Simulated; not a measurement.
**What a change does: single-point calculation on InSb**

System: InSb (2 atoms in the cell).
Method of run 1: DFT PBE, scalar-relativistic, plane waves, PAW, no spin polarisation.

The structure derives from an entry of the Crystallography Open Database. Text and figures count atoms from 1; the logs count them from 0 in places.

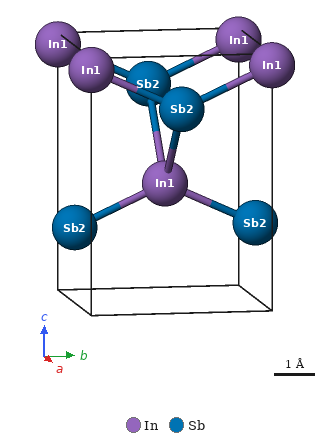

Fig. 1: The structure as given in the input (ball-and-stick view of the cell 2 times as large as that of the calculation, set on its symmetry axes, seen slightly off an axis; atoms are numbered from 1 in the order of the input). Near neighbours in the crystal (not all of them lie inside the picture): In has 4 Sb at 2.58 to 3.24 Å; Sb has 4 In at 2.58 to 3.24 Å.

### Input, run 1
```yaml
crystal:
  lattice:
    - [0.0, 3.3174249912, 3.3174249912]
    - [3.3174249912, 0.0, 3.3174249912]
    - [3.3174249912, 3.3174249912, 0.0]
  atoms:
    - { symbol: In, position: [-0.0452157925, 0.0452157925, -0.0452157925] }
    - { symbol: Sb, position: [0.7926378684, 0.7073621316, 0.7926378684] }
basis:
  ecutwfc: 420
kpoints:
  mp_grid: { grid: [16, 16, 16] }
hamiltonian:
  xc: pbe
scf:
  occupations: { method: gaussian, width: 0.15 }
output:
  forces: true
  stress: true
  eigenvalues: true
```

Launched with:
```bash
dft run input.yaml --threads 2 --pin off --max-ram 5120MiB --backend cpu --events-out ev --progress --plain --runs-dir out
```

Hardware: 2 threads of Arm Neoverse V2, 24 GiB of memory available, shared host.

### Output, shortened to warnings, some set-up lines, iterations and results (run 1)
```
Basis set: ecut = 420 eV, 1411 PW (Γ), exchange–correlation on 64×64×64 points (8 copies of the dense FFT grid, shifted against one another)
Symmetry: 4 space group operations
k-points: 621 of 4096 (time reversal used)
Initial density: superposition of atomic densities (neutral atoms: chi_scale 0, normalization atom), corrected by the library's trained network
[...]
SCF iter   1: F=—  HF=-12081.687630 eV  |F-HF|=—  |Δ(HF+E_count)|=         —  Δρ=1.52e-3  dr2=2.44e-3  ethr=1.77e-3  ⟨swp⟩=5.8  Hψ=60671  notcnv=0
SCF iter   2: F=—  HF=-12081.687276 eV  |F-HF|=—  |Δ(HF+E_count)|=   3.54e-4  Δρ=9.98e-4  dr2=1.37e-3  ethr=8.72e-6  ⟨swp⟩=2.5  Hψ=23913  notcnv=0
SCF iter   3: F=—  HF=-12081.687337 eV  |F-HF|=—  |Δ(HF+E_count)|=   6.10e-5  Δρ=4.81e-4  dr2=1.59e-4  ethr=4.90e-6  ⟨swp⟩=2.0  Hψ=19883  notcnv=0
SCF iter   4: F=—  HF=-12081.687303 eV  |F-HF|=—  |Δ(HF+E_count)|=   3.40e-5  Δρ=2.56e-4  dr2=6.08e-5  ethr=5.68e-7  ⟨swp⟩=2.0  Hψ=18736  notcnv=0
SCF iter   5: F=—  HF=-12081.687332 eV  |F-HF|=—  |Δ(HF+E_count)|=   2.86e-5  Δρ=9.89e-5  dr2=1.13e-5  ethr=2.17e-7  ⟨swp⟩=2.0  Hψ=19887  notcnv=0
SCF iter   6: F=—  HF=-12081.687341 eV  |F-HF|=—  |Δ(HF+E_count)|=   9.27e-6  Δρ=5.43e-5  dr2=2.19e-6  ethr=4.04e-8  ⟨swp⟩=2.0  Hψ=13694  notcnv=0
SCF iter   7: F=—  HF=-12081.687341 eV  |F-HF|=—  |Δ(HF+E_count)|=   4.93e-7  Δρ=1.88e-5  dr2=2.50e-7  ethr=7.81e-9  ⟨swp⟩=2.0  Hψ=19906  notcnv=0
SCF iter   8: F=-12081.687341 eV  HF=-12081.687341 eV  |F-HF|=7.48e-10  |Δ(HF+E_count)|=   5.88e-9  Δρ=3.84e-6  dr2=1.39e-8  ethr=3.57e-10  ⟨swp⟩=6.0  Hψ=52294  notcnv=0
SCF 1 converged in 8 iterations: F = -12081.687341 eV  dr2 = 1.39e-8
SCF converged after 8 iterations
Free energy (F): -12081.687341 eV
Harris-Foulkes:  -12081.687341 eV  (|F-HF|=7.48e-10)
Internal energy: -12081.684736 eV  (E = F + TS)
E sigma→0 (E₀):  -12081.686039 eV
Entropy (-TS):   -0.002605 eV (-1.303 meV/atom)
Fermi energy:    6.829686 eV
--- Per-component energies (eV) ---
  E_band       = -285.707603
  E_kinetic    = 450.342519
  E_local      = -3333.840195  (includes V_loc(G=0)·N_el)
  E_nonlocal   = 729.765646
  E_hartree    = 1430.930592
  E_xc         = -353.681732
  E_vxc        = -195.395791  (∫ρ·V_xc dr)
  E_paw        = -8730.477193  (= ΣΔE_a)
  E_vpaw       = -798.443339  (= ΣTr[D̂ρ^β])
  E_aug_tail   = 0.000024  (compensation charges beyond the density's cutoff)
  E_ewald      = -2274.724396
  E_smearing   = -0.002605  (= −TS)
  E_closure    = 0.000000  (closes the sum)
  Σ components = -12081.687341   (vs F -12081.687341, Δ=0.00e0)
--- Forces (eV/Å), atoms counted from 1 ---
  atom   1  In    -0.00000000     2.76889781     0.00000000
  atom   2  Sb    -0.00000000    -2.76888516     0.00000000
  max |Σ_I F_I| component: 1.27e-5 eV/Å
--- Stress (GPa, compression-positive) ---
        5.943215      -0.000000       8.526597
       -0.000000       0.668703       0.000000
        8.526597       0.000000       5.943215
  P = ⅓ Tr σ = 4.1850 GPa (41.850 kbar)
```

For run 2 the input was changed thus:
```diff
-    - { symbol: In, position: [-0.0452157925, 0.0452157925, -0.0452157925] }
-    - { symbol: Sb, position: [0.7926378684, 0.7073621316, 0.7926378684] }
+    - { symbol: In, position: [0.0395638184, -0.0395638184, 0.0395638184] }
+    - { symbol: Sb, position: [0.7126918651, 0.7873081349, 0.7126918651] }
```

How does run 2 compare with run 1?

With the same functional and potentials, run 2 lies 97.1 meV per atom lower. The pressure goes from 4.19 to 3.28 GPa. The largest force goes from 2.769 to 2.551 eV/Å. The number of SCF iterations is the same.

### Output, shortened to warnings, some set-up lines, iterations and results (run 2)
```
Basis set: ecut = 420 eV, 1411 PW (Γ), exchange–correlation on 64×64×64 points (8 copies of the dense FFT grid, shifted against one another)
Symmetry: 4 space group operations
k-points: 621 of 4096 (time reversal used)
Initial density: superposition of atomic densities (neutral atoms: chi_scale 0, normalization atom), corrected by the library's trained network
[...]
SCF iter   1: F=—  HF=-12081.882113 eV  |F-HF|=—  |Δ(HF+E_count)|=         —  Δρ=1.45e-3  dr2=2.44e-3  ethr=1.77e-3  ⟨swp⟩=5.8  Hψ=60104  notcnv=0
SCF iter   2: F=—  HF=-12081.881415 eV  |F-HF|=—  |Δ(HF+E_count)|=   6.98e-4  Δρ=9.68e-4  dr2=1.37e-3  ethr=8.72e-6  ⟨swp⟩=2.5  Hψ=23776  notcnv=0
SCF iter   3: F=—  HF=-12081.881437 eV  |F-HF|=—  |Δ(HF+E_count)|=   2.17e-5  Δρ=5.03e-4  dr2=1.58e-4  ethr=4.89e-6  ⟨swp⟩=2.1  Hψ=19845  notcnv=0
SCF iter   4: F=—  HF=-12081.881404 eV  |F-HF|=—  |Δ(HF+E_count)|=   3.29e-5  Δρ=2.65e-4  dr2=6.18e-5  ethr=5.64e-7  ⟨swp⟩=2.0  Hψ=18309  notcnv=0
SCF iter   5: F=—  HF=-12081.881434 eV  |F-HF|=—  |Δ(HF+E_count)|=   3.07e-5  Δρ=1.05e-4  dr2=1.20e-5  ethr=2.21e-7  ⟨swp⟩=2.0  Hψ=19883  notcnv=0
SCF iter   6: F=—  HF=-12081.881444 eV  |F-HF|=—  |Δ(HF+E_count)|=   9.41e-6  Δρ=5.76e-5  dr2=2.27e-6  ethr=4.30e-8  ⟨swp⟩=2.0  Hψ=13687  notcnv=0
SCF iter   7: F=—  HF=-12081.881444 eV  |F-HF|=—  |Δ(HF+E_count)|=   5.03e-7  Δρ=1.82e-5  dr2=2.23e-7  ethr=8.10e-9  ⟨swp⟩=2.0  Hψ=19900  notcnv=0
SCF iter   8: F=-12081.881444 eV  HF=-12081.881444 eV  |F-HF|=3.96e-9  |Δ(HF+E_count)|=   4.57e-9  Δρ=2.08e-6  dr2=4.42e-9  ethr=3.57e-10  ⟨swp⟩=6.1  Hψ=52627  notcnv=0
SCF 1 converged in 8 iterations: F = -12081.881444 eV  dr2 = 4.42e-9
SCF converged after 8 iterations
Free energy (F): -12081.881444 eV
Harris-Foulkes:  -12081.881444 eV  (|F-HF|=3.96e-9)
Internal energy: -12081.879419 eV  (E = F + TS)
E sigma→0 (E₀):  -12081.880432 eV
Entropy (-TS):   -0.002026 eV (-1.013 meV/atom)
Fermi energy:    6.849383 eV
--- Per-component energies (eV) ---
  E_band       = -284.739481
  E_kinetic    = 450.067811
  E_local      = -3324.143199  (includes V_loc(G=0)·N_el)
  E_nonlocal   = 729.741818
  E_hartree    = 1426.729185
  E_xc         = -353.540749
  E_vxc        = -195.221336  (∫ρ·V_xc dr)
  E_paw        = -8730.599191  (= ΣΔE_a)
  E_vpaw       = -798.644619  (= ΣTr[D̂ρ^β])
  E_aug_tail   = 0.000024  (compensation charges beyond the density's cutoff)
  E_ewald      = -2280.135117
  E_smearing   = -0.002026  (= −TS)
  E_closure    = 0.000000  (closes the sum)
  Σ components = -12081.881444   (vs F -12081.881444, Δ=0.00e0)
--- Forces (eV/Å), atoms counted from 1 ---
  atom   1  In    -0.00000000    -2.55110581    -0.00000000
  atom   2  Sb     0.00000000     2.55109827    -0.00000000
  max |Σ_I F_I| component: 7.55e-6 eV/Å
--- Stress (GPa, compression-positive) ---
        4.633892      -0.000000      -7.321006
        0.000000       0.573725       0.000000
       -7.321006       0.000000       4.633892
  P = ⅓ Tr σ = 3.2805 GPa (32.805 kbar)
```

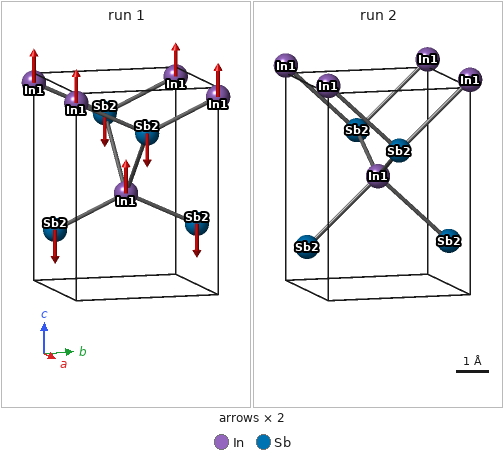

Fig. 2: The two input geometries at one scale (ball-and-stick view of the cell 2 times as large as that of the calculation, set on its symmetry axes, seen slightly off an axis). The red arrows on the first give the shifts of the atoms relative to the cell, with their mean removed, magnified 2 times. The largest moves, 0.55 Å, are those of In1 and Sb2. By element the largest moves are In 0.55 Å, Sb 0.55 Å. (The mean shift of all atoms is removed.) The cell stays as it was. Among the contacts that change: In1–Sb2 3.245 → 2.612 Å.

### The two runs side by side

| quantity | run 1 | run 2 |
| --- | --- | --- |
| outcome | converged | converged |
| free energy per atom (eV) | −6040.8437 | −6040.9407 |
| energy per atom, smearing taken to zero (eV) | −6040.8430 | −6040.9402 |
| gap on the mesh (eV) | 0.00 | 0.00 |
| pressure (GPa) | 4.19 | 3.28 |
| largest force (eV/Å) | 2.769 | 2.551 |
| SCF iterations | 8 | 8 |
| irreducible k-points | 621 | 621 |
| plane waves at Γ | 1411 | 1411 |
| wall time (shared host) | 36 s | 37 s |
